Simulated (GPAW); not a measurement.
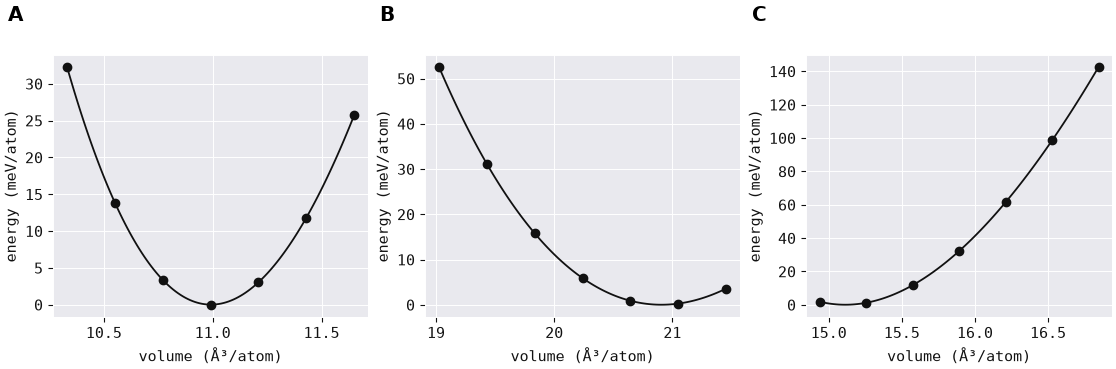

Each panel shows the energy against volume for one of these solids: GaP, F-43m (No. 216); Mo, Im-3m (No. 229); ZrO₂, Fm-3m (No. 225).

Computed with GPAW 26.7.0: PAW DFT in plane waves, on a grid or in atomic orbitals, no spin polarisation; energies at scaled volumes of the given cell, shape and fractions fixed, counted from the fit's minimum, third-order Birch-Murnaghan fit. Level: revPBE with D3.

### Which panel belongs to which solid?

A is ZrO₂ (energy from −0.01 meV/atom to 32.26 meV/atom, V0 10.99 Å³/atom, B0 232 GPa); B is GaP (energy from 0.25 meV/atom to 52.53 meV/atom, V0 20.91 Å³/atom, B0 83.5 GPa); C is Mo (energy from 1 meV/atom to 143 meV/atom, V0 15.11 Å³/atom, B0 283 GPa).

Cost: 3 timed runs behind this (revPBE+D3 equation of state) needed 15 s to 2.2 min of wall time each, on one thread of various AMD EPYC and Arm Neoverse processors. The hosts were shared, so the times are rough.
